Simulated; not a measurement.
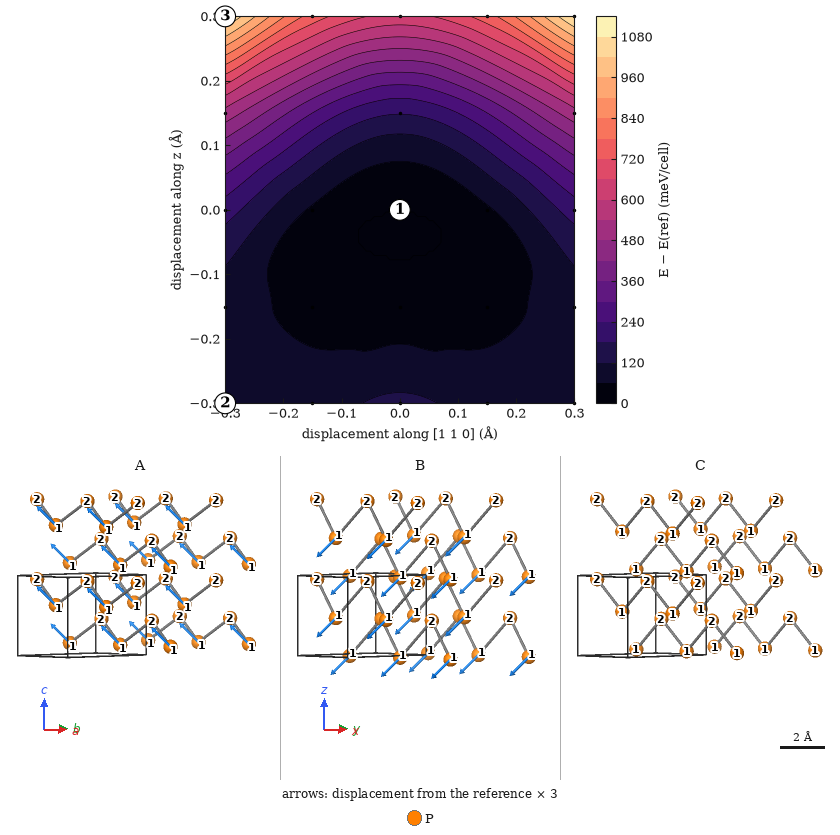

Energy scan for crystalline P (Imma), in which P1 (one in each cell of 2 atoms) is moved over the plane of the Cartesian directions [1 1 0] and z, all else fixed. The map is interpolated between the computed points (dots). The frames are shuffled; each belongs to one numbered point. A ball-and-stick model of the conventional cell (2 times the calculation's cell), repeated 2 × 2 × 2 with one cell outlined, seen nearly along the normal of the scanned plane. Blue arrows: displacements from the reference. Lengths and directions refer to the drawn axes.

The calculation used DFT PBEsol, scalar-relativistic, plane waves, PAW. Set-up: plane-wave cutoff 420 eV; k-point mesh 18 × 18 × 18; occupations gaussian; smearing width 0.15 eV; no spin polarisation. Energies (free energies at the smearing named) are counted from the cell as listed in its source, which wasn't relaxed.

**Which frame belongs to which numbered point?**

Point 1 is frame C, at (0.00, 0.00) and 0 meV/cell; 2 is frame B, at (−0.30, −0.30) and 85 meV/cell; 3 is frame A, at (−0.30, 0.30) and 1085 meV/cell. In pairs of (displacement along [1 1 0] (Å); displacement along z (Å)): the lowest computed point lies at (0.00, 0.00) (0 meV/cell), the highest at (−0.30, 0.30), (0.30, 0.30) (1085 meV/cell).  Over the ranges scanned the energy rises more along the second axis, the displacement along z.

Cost: 14 of the runs behind this (PBEsol single point; inputs of 2 atoms) took 10 to 51 s of wall time each (median 33 s), on one thread of Intel Xeon Platinum 8488C (Sapphire Rapids). Launch command: `dft run input.yaml --threads 1 --pin off --max-ram 2560MiB --backend cpu --events-out ev --progress --plain --runs-dir out`. The hosts were shared with other jobs. The program was a development build.
